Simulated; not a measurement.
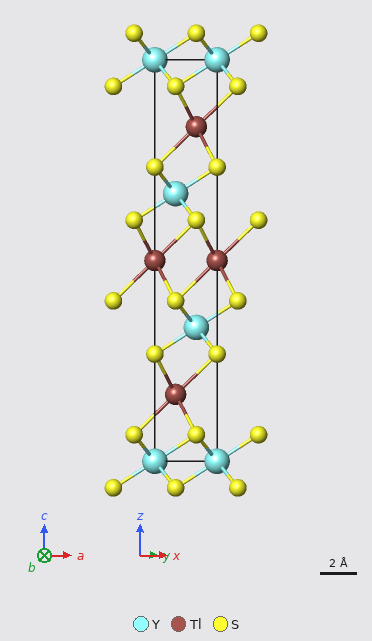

Energy scan for a crystal of YTlS2 (R-3m), in which the ratio of the cell's length along z to its lengths across, counted as 1 for the reference, is changed at fixed volume (a c/a path), with the atoms kept at their fractional coordinates. x, y and z are the Cartesian axes of the input. The picture shows the reference cell. The picture is a ball-and-stick view of the conventional cell (3 times the calculation's cell), seen along the b axis. Lengths and directions refer to the drawn axes.

Method: DFT PBEsol, scalar-relativistic, plane waves, PAW. Set-up: plane-wave cutoff 420 eV; k-point mesh 9 × 9 × 9; occupations gaussian; smearing width 0.05 eV; no spin polarisation. Energies (free energies at the smearing named) are counted from the cell as listed in its source, which wasn't relaxed.

```xyz
4
Lattice="2.0099 1.1604 7.4882 -2.0099 1.1604 7.4882 0.0000 -2.3208 7.4882" Properties=species:S:1:pos:R:3 pbc="T T T"
Y     0.0000    0.0000    0.0000
Tl    0.0000    0.0000   11.2323
S     0.0000    0.0000   16.4636
S     0.0000    0.0000    6.0011
```

Question: Predict the energy profile (the relative ratio: 0.85, 0.92, 1.00, 1.10, 1.20).

Answer:
| axial ratio over its reference value | E − E(ref) (meV/atom) |
| --- | --- |
| 0.85 | 61.6 |
| 0.92 | 17.4 |
| 1.00 | 0.0 |
| 1.10 | 29.9 |
| 1.20 | 115.3 |

Of the computed points the lowest is at the relative ratio 1.00, 0.0 meV/atom. At the ends of the scan the energy is 61.6 meV/atom (0.85) and 115.3 meV/atom (1.20). The unrelaxed reference is under a pressure of −2.2 GPa. The distortion keeps the space group R-3m. At the relative ratio 1.20 the cell of the drawing goes a 4.020 → 3.783 Å, b 4.020 → 3.783 Å, c 22.465 → 25.368 Å.

The computed profile:

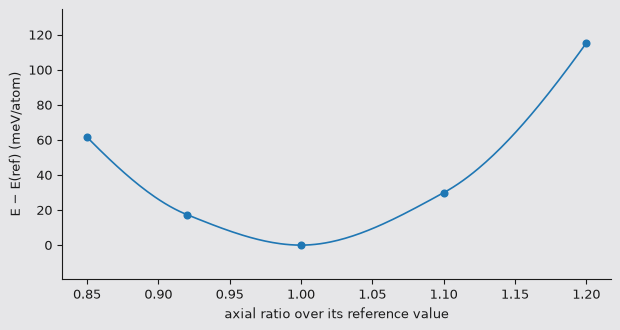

Cost: 5 of the runs behind this (PBEsol single point; inputs of 4 atoms) took 7.8 to 8.1 s of wall time each (median 7.9 s), on one thread (processor not recorded). The program was a development build.
